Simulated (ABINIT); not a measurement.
# Run report: CaC₂, geometry relaxation (part 4 of 4)

The same run, continued: CaC₂ (I4/mmm, 3 atoms in the cell); Kohn-Sham DFT of a periodic cell, LDA, PseudoDojo NC SR LDA v0.4.1 standard, no spin polarisation (ABINIT 10.8.3); cutoff 1115.67 eV, 8×8×8 k-mesh, fermi-dirac of 0.05 eV. The structure derives from a Materials Project entry.

Geometry of the input (Å; fractional positions):
```
-1.9343  1.9343  3.2021
1.9343  -1.9343  3.2021
1.9343  1.9343  -3.2021
Ca 0.0000  0.0000  0.0000
C  0.4021  0.4021  -0.0000
C  0.5979  0.5979  -0.0000
```

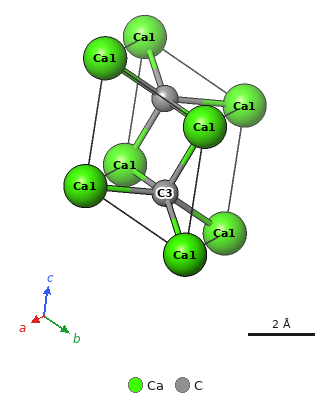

Fig. 1: The geometry at step 4 of the log (ball-and-stick view of the reduced cell, seen slightly off an axis; atoms are numbered from 1 in the order of the input).

Output, continued:
```
--- !ResultsGS
iteration_state: {dtset: 1, itime: 8, icycle: 1, }
comment   : Summary of ground state results
lattice_vectors:
- [ -3.5517391,   3.5517391,   5.9310018, ]
- [  3.5517391,  -3.5517391,   5.9310018, ]
- [  3.5517391,   3.5517391,  -5.9310018, ]
lattice_lengths: [   7.77216,    7.77216,    7.77216, ]
lattice_angles: [125.615, 125.615,  80.522, ] # degrees, (23, 13, 12)
lattice_volume:   2.9927481E+02
convergence: {deltae:  1.023E-12, res2:  2.325E-14, residm:  1.061E-04, diffor: null, }
etotal    :  -5.07292836E+01
entropy   :   0.00000000E+00
fermie    :   1.47670379E-01
cartesian_stress_tensor: # hartree/bohr^3
- [  3.28571647E-08,   0.00000000E+00,   0.00000000E+00, ]
- [  0.00000000E+00,   3.28571647E-08,   0.00000000E+00, ]
- [  0.00000000E+00,   0.00000000E+00,   5.07735462E-07, ]
pressure_GPa:  -5.6238E-03
xred      :
- [  1.3313E-19,   2.2205E-19,   2.3744E-19, Ca]
- [  4.0014E-01,   4.0014E-01,   5.1950E-18,  C]
- [  5.9986E-01,   5.9986E-01,   7.2628E-18,  C]
cartesian_forces: # hartree/bohr
- [ -7.12687027E-23,  -6.35957334E-22,   5.64688631E-22, ]
- [ -2.47743669E-21,   3.46006466E-22,  -1.24462707E-05, ]
- [  2.54870539E-21,   2.89950869E-22,   1.24462707E-05, ]
force_length_stats: {min:   8.53460139E-22, max:   1.24462707E-05, mean:   8.29751377E-06, }
...

 Integrated electronic density in atomic spheres:
 ------------------------------------------------
 Atom  Sphere_radius  Integrated_density
    1        2.00000          7.58940411
    2        2.00000          4.24488997
    3        2.00000          4.24488997

---OUTPUT-----------------------------------------------------------------------

 Cartesian coordinates (xcart) [bohr]
  1.15913044461392E-18  5.27490596610540E-19  6.98362243942574E-19
  8.07304907859205E-18  2.88297077245182E-17  4.74643070570438E+00
  3.61739422155785E-17  1.54172835696524E-17  7.11557285457683E+00
 Reduced coordinates (xred)
  1.33131958081350E-19  2.22051756345561E-19  2.37435942662456E-19
  4.00137352984563E-01  4.00137352984563E-01  5.19502640737170E-18
  5.99862647015437E-01  5.99862647015437E-01  7.26281187535456E-18
 Cartesian forces (fcart) [Ha/bohr]; max,rms= 1.24463E-05 5.86723E-06 (free atoms)
 -7.12687027383159E-23 -6.35957334241183E-22  5.64688630970842E-22
 -2.47743669200896E-21  3.46006465505379E-22 -1.24462706528787E-05
  2.54870539474727E-21  2.89950868735804E-22  1.24462706528787E-05
 Gradient of E wrt nuclear positions in reduced coordinates (gred)
 -1.34354258531376E-21 -5.35479596571269E-21  5.86105164154395E-21
  7.38188533983356E-05  7.38188533983356E-05 -7.38188533983356E-05
 -7.38188533983356E-05 -7.38188533983356E-05  7.38188533983356E-05
 Scale of Primitive Cell (acell) [bohr]
  7.77216078988590E+00  7.77216078988590E+00  7.77216078988590E+00
 Real space primitive translations (rprimd) [bohr]
 -3.55173909710502E+00  3.55173909710502E+00  5.93100178014060E+00
  3.55173909710502E+00 -3.55173909710502E+00  5.93100178014060E+00
  3.55173909710502E+00  3.55173909710502E+00 -5.93100178014061E+00
 Unitary Cell Volume (ucvol) [Bohr^3]=  2.99274805789099E+02
 Angles (23,13,12)= [degrees]
  1.25614910318918E+02  1.25614910318918E+02  8.05219879842258E+01
 Lengths [Bohr]
  7.77216078988590E+00  7.77216078988590E+00  7.77216078988590E+00
 Stress tensor in cartesian coordinates (strten) [Ha/bohr^3]
  3.28571647112419E-08  0.00000000000000E+00  0.00000000000000E+00
  0.00000000000000E+00  3.28571647112419E-08  0.00000000000000E+00
  0.00000000000000E+00  0.00000000000000E+00  5.07735462423886E-07
 Total energy (etotal) [Ha]= -5.07292836370567E+01

 Difference of energy with previous step (new-old):
           Absolute (Ha)=-4.94504E-07
           Relative     =-9.74791E-09

--- Iteration: ( 9/50) Internal Cycle: (1/1)
--------------------------------------------------------------------------------

---SELF-CONSISTENT-FIELD CONVERGENCE--------------------------------------------

--- !BeginCycle
iteration_state: {dtset: 1, itime: 9, icycle: 1, }
solver: {iscf: 7, nstep: 80, nline: 4, wfoptalg: 0, }
tolerances: {tolvrs: 1.00E-12, }
...

     iter   Etot(hartree)      deltaE(h)  residm     vres2
 ETOT  1  -50.729283625161    -5.073E+01 4.480E-03 2.895E-04
 ETOT  2  -50.729283642545    -1.738E-08 1.947E-05 5.127E-06
 ETOT  3  -50.729283642879    -3.348E-10 8.844E-06 7.130E-07
 ETOT  4  -50.729283642924    -4.453E-11 1.971E-05 1.122E-08
 ETOT  5  -50.729283642923     5.755E-13 8.555E-06 2.569E-09
 ETOT  6  -50.729283642923     8.313E-13 1.943E-05 2.494E-11
 ETOT  7  -50.729283642923    -7.105E-14 8.509E-06 3.976E-13

 At SCF step    7       vres2   =  3.98E-13 < tolvrs=  1.00E-12 =>converged.

 Cartesian components of stress tensor (hartree/bohr^3)
  sigma(1 1)=  9.76537674E-09  sigma(3 2)=  0.00000000E+00
  sigma(2 2)=  9.76537674E-09  sigma(3 1)=  0.00000000E+00
  sigma(3 3)= -1.90695610E-08  sigma(2 1)=  0.00000000E+00

--- !ResultsGS
iteration_state: {dtset: 1, itime: 9, icycle: 1, }
comment   : Summary of ground state results
lattice_vectors:
- [ -3.5517482,   3.5517482,   5.9306319, ]
- [  3.5517482,  -3.5517482,   5.9306319, ]
- [  3.5517482,   3.5517482,  -5.9306319, ]
lattice_lengths: [   7.77189,    7.77189,    7.77189, ]
lattice_angles: [125.613, 125.613,  80.526, ] # degrees, (23, 13, 12)
lattice_volume:   2.9925768E+02
convergence: {deltae: -7.105E-14, res2:  3.976E-13, residm:  8.509E-06, diffor: null, }
etotal    :  -5.07292836E+01
entropy   :   0.00000000E+00
fermie    :   1.47679011E-01
cartesian_stress_tensor: # hartree/bohr^3
- [  9.76537674E-09,   0.00000000E+00,   0.00000000E+00, ]
- [  0.00000000E+00,   9.76537674E-09,   0.00000000E+00, ]
- [  0.00000000E+00,   0.00000000E+00,  -1.90695610E-08, ]
pressure_GPa:  -4.5229E-06
xred      :
- [  1.3213E-19,   2.2145E-19,   2.3589E-19, Ca]
- [  4.0013E-01,   4.0013E-01,   5.1957E-18,  C]
- [  5.9987E-01,   5.9987E-01,   7.2642E-18,  C]
cartesian_forces: # hartree/bohr
- [  5.64688632E-22,  -2.82344315E-22,  -2.82344315E-22, ]
- [  9.54243296E-22,   1.80127624E-21,  -5.26265748E-06, ]
- [ -1.51893193E-21,  -1.51893193E-21,   5.26265748E-06, ]
force_length_stats: {min:   6.91599505E-22, max:   5.26265748E-06, mean:   3.50843832E-06, }
...

 Integrated electronic density in atomic spheres:
 ------------------------------------------------
 Atom  Sphere_radius  Integrated_density
    1        2.00000          7.58935900
    2        2.00000          4.24480426
    3        2.00000          4.24480426

---OUTPUT-----------------------------------------------------------------------

 Cartesian coordinates (xcart) [bohr]
  1.15507508046587E-18  5.20600191503059E-19  6.97935039344459E-19
  7.91658974510069E-17 -4.22583137917530E-17  4.74606404049992E+00
 -3.49115999379252E-17  8.65126113048348E-17  7.11519981465381E+00
 Reduced coordinates (xred)
  1.32129420340320E-19  2.21448095371640E-19  2.35894434403352E-19
  4.00131393960834E-01  4.00131393960834E-01  5.19569257727612E-18
  5.99868606039166E-01  5.99868606039166E-01  7.26417080603897E-18
 Cartesian forces (fcart) [Ha/bohr]; max,rms= 5.26266E-06 2.48084E-06 (free atoms)
  5.64688632095147E-22 -2.82344315159154E-22 -2.82344315219375E-22
  9.54243295729715E-22  1.80127624298402E-21 -5.26265747703280E-06
 -1.51893192782486E-21 -1.51893192782486E-21  5.26265747703280E-06
 Gradient of E wrt nuclear positions in reduced coordinates (gred)
  4.68292796765974E-21 -1.33396754684004E-21 -2.67729613370040E-21
  3.12108844571918E-05  3.12108844571918E-05 -3.12108844571918E-05
 -3.12108844571918E-05 -3.12108844571918E-05  3.12108844571918E-05
 Scale of Primitive Cell (acell) [bohr]
  7.77188688837305E+00  7.77188688837305E+00  7.77188688837305E+00
 Real space primitive translations (rprimd) [bohr]
 -3.55174821357531E+00  3.55174821357531E+00  5.93063192757686E+00
  3.55174821357531E+00 -3.55174821357531E+00  5.93063192757686E+00
  3.55174821357531E+00  3.55174821357531E+00 -5.93063192757686E+00
 Unitary Cell Volume (ucvol) [Bohr^3]=  2.99257679490527E+02
 Angles (23,13,12)= [degrees]
  1.25612684343687E+02  1.25612684343687E+02  8.05256573155339E+01
 Lengths [Bohr]
  7.77188688837305E+00  7.77188688837305E+00  7.77188688837305E+00
 Stress tensor in cartesian coordinates (strten) [Ha/bohr^3]
  9.76537673641475E-09  0.00000000000000E+00  0.00000000000000E+00
  0.00000000000000E+00  9.76537673728212E-09  0.00000000000000E+00
  0.00000000000000E+00  0.00000000000000E+00 -1.90695609962599E-08
 Total energy (etotal) [Ha]= -5.07292836429226E+01

 Difference of energy with previous step (new-old):
           Absolute (Ha)=-5.86591E-09
           Relative     =-1.15632E-10

 At Broyd/MD step   9, gradients are converged :
  max grad (force/stress) = 5.2627E-06 < tolmxf= 2.0000E-05 ha/bohr (free atoms)

================================================================================

 ----iterations are completed or convergence reached----

 Mean square residual over all n,k,spin=   19.815E-09; max=  85.088E-07
 reduced coordinates (array xred) for    3 atoms
       0.000000000000      0.000000000000      0.000000000000
       0.400131393961      0.400131393961      0.000000000000
       0.599868606039      0.599868606039      0.000000000000
 rms dE/dt=  2.5484E-05; max dE/dt=  3.1211E-05; dE/dt below (all hartree)
    1      -0.000000000000     -0.000000000000     -0.000000000000
    2       0.000031210884      0.000031210884     -0.000031210884
    3      -0.000031210884     -0.000031210884      0.000031210884

 cartesian coordinates (angstrom) at end:
    1      0.00000000000000     0.00000000000000     0.00000000000000
    2      0.00000000000000    -0.00000000000000     2.51150893001493
    3     -0.00000000000000     0.00000000000000     3.76520159038169

 cartesian forces (hartree/bohr) at end:
    1      0.00000000000000    -0.00000000000000    -0.00000000000000
    2      0.00000000000000     0.00000000000000    -0.00000526265748
    3     -0.00000000000000    -0.00000000000000     0.00000526265748
 frms,max,avg= 2.4808405E-06 5.2626575E-06   0.000E+00  0.000E+00  0.000E+00 h/b

 cartesian forces (eV/Angstrom) at end:
    1      0.00000000000000    -0.00000000000000    -0.00000000000000
    2      0.00000000000000     0.00000000000000    -0.00027061672807
    3     -0.00000000000000    -0.00000000000000     0.00027061672807
 frms,max,avg= 1.2756995E-04 2.7061673E-04   0.000E+00  0.000E+00  0.000E+00 e/A
 length scales=  7.771886888373  7.771886888373  7.771886888373 bohr
              =  4.112705424253  4.112705424253  4.112705424253 angstroms
 Fermi (or HOMO) energy (hartree) =   0.14768   Average Vxc (hartree)=  -0.37714
 Eigenvalues (hartree) for nkpt=  59  k points:
 kpt#   1, nband= 13, wtk=  0.00195, kpt=  0.0000  0.0000  0.0000 (reduced coord)
  -1.27623   -0.58745   -0.58745   -0.58336   -0.34551    0.02268    0.05568    0.09410
   0.09410    0.24021    0.24021    0.28585    0.32920
      occupation numbers for kpt#   1
   2.00000    2.00000    2.00000    2.00000    2.00000    2.00000    2.00000    2.00000
   2.00000    0.00000    0.00000    0.00000    0.00000
 prteigrs : prtvol=0 or 1, do not print more k-points.

--- !EnergyTerms
iteration_state     : {dtset: 1, itime: 9, icycle: 1, }
comment             : Components of total free energy in Hartree
kinetic             :  2.13354006979809E+01
hartree             :  1.00062842959859E+01
xc                  : -1.14724313620551E+01
Ewald energy        : -3.56953712135171E+01
psp_core            :  1.27613598380074E+00
local_psp           : -3.88758450030188E+01
non_local_psp       :  2.69654305028517E+00
internal            : -5.07292835505383E+01
'-kT*entropy'       : -9.23843185287600E-08
total_energy        : -5.07292836429226E+01
total_energy_eV     : -1.38041413118949E+03
band_energy         : -6.36480223717243E+00
...

 rms coord change=  1.3173E-03   atom, delta coord (reduced):
     1        0.000000000000      0.000000000000      0.000000000000
     2       -0.001975886039     -0.001975886039      0.000000000000
     3        0.001975886039      0.001975886039     -0.000000000000

 Cartesian components of stress tensor (hartree/bohr^3)
  sigma(1 1)=  9.76537674E-09  sigma(3 2)=  0.00000000E+00
  sigma(2 2)=  9.76537674E-09  sigma(3 1)=  0.00000000E+00
  sigma(3 3)= -1.90695610E-08  sigma(2 1)=  0.00000000E+00

-Cartesian components of stress tensor (GPa)         [Pressure= -4.5229E-06 GPa]
- sigma(1 1)=  2.87307303E-04  sigma(3 2)=  0.00000000E+00
- sigma(2 2)=  2.87307303E-04  sigma(3 1)=  0.00000000E+00
- sigma(3 3)= -5.61045855E-04  sigma(2 1)=  0.00000000E+00

== END DATASET(S) ==============================================================
================================================================================

 -outvars: echo values of variables after computation  --------
            acell      7.7718868884E+00  7.7718868884E+00  7.7718868884E+00 Bohr
           etotal     -5.0729283643E+01
            fcart      5.6468863210E-22 -2.8234431516E-22 -2.8234431522E-22
                       9.5424329573E-22  1.8012762430E-21 -5.2626574770E-06
                      -1.5189319278E-21 -1.5189319278E-21  5.2626574770E-06
            rprim     -4.5699947318E-01  4.5699947318E-01  7.6308778200E-01
                       4.5699947318E-01 -4.5699947318E-01  7.6308778200E-01
                       4.5699947318E-01  4.5699947318E-01 -7.6308778200E-01
           strten      9.7653767364E-09  9.7653767373E-09 -1.9069560996E-08
                       0.0000000000E+00  0.0000000000E+00  0.0000000000E+00
           xangst      6.1123940905E-19  2.7548975715E-19  3.6933131726E-19
                       4.1892788783E-17 -2.2362136615E-17  2.5115089300E+00
                      -1.8474423071E-17  4.5780502327E-17  3.7652015904E+00
             xred      1.3212942034E-19  2.2144809537E-19  2.3589443440E-19
                       4.0013139396E-01  4.0013139396E-01  5.1956925773E-18
                       5.9986860604E-01  5.9986860604E-01  7.2641708060E-18
 Calculation completed.
```

Trajectory as extended XYZ (Å, eV, eV/Å), 9 frames, from step=0 to step=8:
```
3
Lattice="-1.9343 1.9343 3.2021 1.9343 -1.9343 3.2021 1.9343 1.9343 -3.2021" Properties=species:S:1:pos:R:3:forces:R:3 step=0 energy=-1380.36084
Ca    0.0000    0.0000    0.0000    0.0000   0.0000   0.0000
C     0.0000    0.0000    2.5752    0.0000   0.0000  -0.2721
C     0.0000    0.0000    3.8290    0.0000   0.0000   0.2721
3
Lattice="-1.9263 1.9263 3.1873 1.9263 -1.9263 3.1873 1.9263 1.9263 -3.1873" Properties=species:S:1:pos:R:3:forces:R:3 step=1 energy=-1380.37716
Ca    0.0000    0.0000    0.0000    0.0000   0.0000   0.0000
C     0.0000    0.0000    2.5605    0.0000   0.0000  -0.2363
C     0.0000    0.0000    3.8141    0.0000   0.0000   0.2363
3
Lattice="-1.8850 1.8850 3.1172 1.8850 -1.8850 3.1172 1.8850 1.8850 -3.1172" Properties=species:S:1:pos:R:3:forces:R:3 step=2 energy=-1380.41208
Ca    0.0000    0.0000    0.0000    0.0000   0.0000   0.0000
C     0.0000    0.0000    2.4899    0.0000   0.0000   0.1266
C     0.0000    0.0000    3.7444    0.0000   0.0000  -0.1266
3
Lattice="-1.8874 1.8874 3.1258 1.8874 -1.8874 3.1258 1.8874 1.8874 -3.1258" Properties=species:S:1:pos:R:3:forces:R:3 step=3 energy=-1380.41292
Ca    0.0000    0.0000    0.0000    0.0000   0.0000   0.0000
C     0.0000    0.0000    2.4989    0.0000   0.0000   0.0269
C     0.0000    0.0000    3.7526    0.0000   0.0000  -0.0269
3
Lattice="-1.8863 1.8863 3.1320 1.8863 -1.8863 3.1320 1.8863 1.8863 -3.1320" Properties=species:S:1:pos:R:3:forces:R:3 step=4 energy=-1380.41348
Ca    0.0000    0.0000    0.0000    0.0000   0.0000   0.0000
C     0.0000    0.0000    2.5049    0.0000   0.0000   0.0351
C     0.0000    0.0000    3.7590    0.0000   0.0000  -0.0351
3
Lattice="-1.8814 1.8814 3.1391 1.8814 -1.8814 3.1391 1.8814 1.8814 -3.1391" Properties=species:S:1:pos:R:3:forces:R:3 step=5 energy=-1380.41405
Ca    0.0000    0.0000    0.0000    0.0000   0.0000   0.0000
C     0.0000    0.0000    2.5126    0.0000   0.0000  -0.0685
C     0.0000    0.0000    3.7655    0.0000   0.0000   0.0685
3
Lattice="-1.8797 1.8797 3.1396 1.8797 -1.8797 3.1396 1.8797 1.8797 -3.1396" Properties=species:S:1:pos:R:3:forces:R:3 step=6 energy=-1380.41412
Ca    0.0000    0.0000    0.0000    0.0000   0.0000   0.0000
C     0.0000    0.0000    2.5125    0.0000   0.0000   0.0329
C     0.0000    0.0000    3.7667    0.0000   0.0000  -0.0329
3
Lattice="-1.8795 1.8795 3.1386 1.8795 -1.8795 3.1386 1.8795 1.8795 -3.1386" Properties=species:S:1:pos:R:3:forces:R:3 step=7 energy=-1380.41413
Ca    0.0000    0.0000    0.0000    0.0000   0.0000   0.0000
C     0.0000    0.0000    2.5117    0.0000   0.0000  -0.0006
C     0.0000    0.0000    3.7654    0.0000   0.0000   0.0006
3
Lattice="-1.8795 1.8795 3.1384 1.8795 -1.8795 3.1384 1.8795 1.8795 -3.1384" Properties=species:S:1:pos:R:3:forces:R:3 step=8 energy=-1380.41413
Ca    0.0000    0.0000    0.0000    0.0000   0.0000   0.0000
C     0.0000    0.0000    2.5115    0.0000   0.0000  -0.0003
C     0.0000    0.0000    3.7652    0.0000   0.0000   0.0003
```

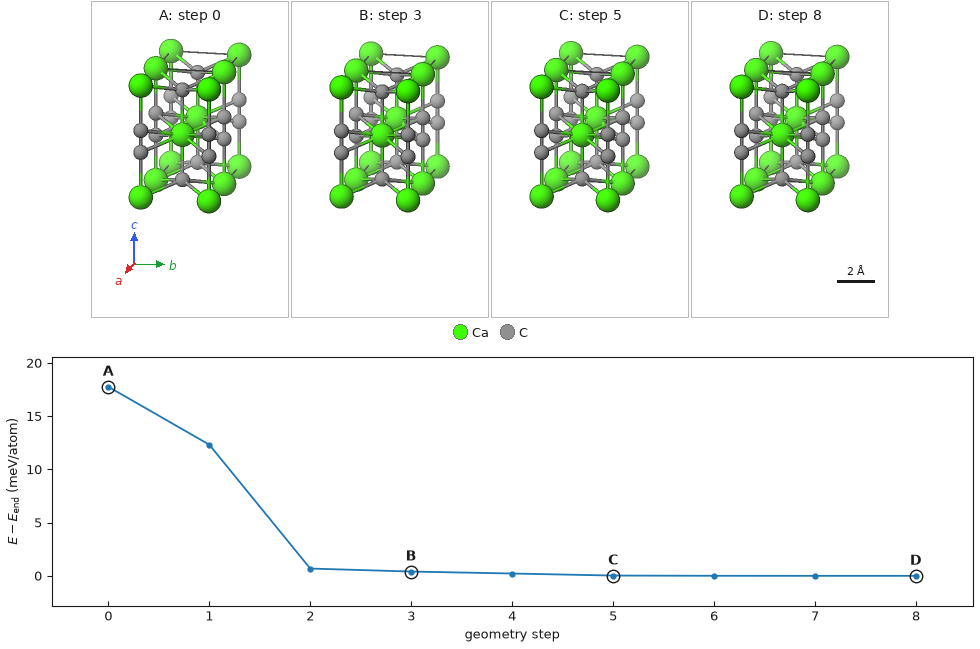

Fig. 2: Frames of the relaxation (ball-and-stick view of the cell 2 times as large as that of the calculation, set on its symmetry axes, repeated 2 × 1 × 1, seen slightly off an axis) above the curves, on which the letters mark them (steps are counted from 0).

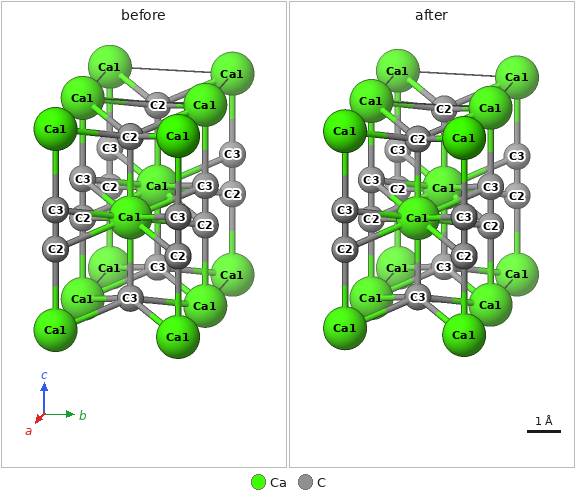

Fig. 3: Before (left) and after (right) the relaxation, at one scale (ball-and-stick view of the cell 2 times as large as that of the calculation, set on its symmetry axes, repeated 2 × 1 × 1, seen slightly off an axis). The largest moves relative to the cell, 0.012 Å, are those of C2 and C3. Ca stays in place. The drawn cell changes as follows: a = b 3.869 → 3.759 Å (−2.8 %), c 6.404 → 6.277 Å (−2.0 %); the volume changes by −7.5 %. Among the contacts that change: Ca1–C2 2.806 → 2.731 Å. The space group stays I4/mmm (No. 139). The energy falls by 17.8 meV per atom in 8 geometry steps. Largest force component: 0.27 eV/Å at the start, 0.00027 eV/Å at the end. (Atoms are counted from 1 in the order of the input.)

A run of the LDA cell relaxation behind this (3 atoms in its input) took 5.1 min (wall time) on 4 MPI ranks of Arm Neoverse V1. Launch command: `mpirun --bind-to none -np 4 abinit run.abi > log 2>&1`. The host was shared with other jobs.
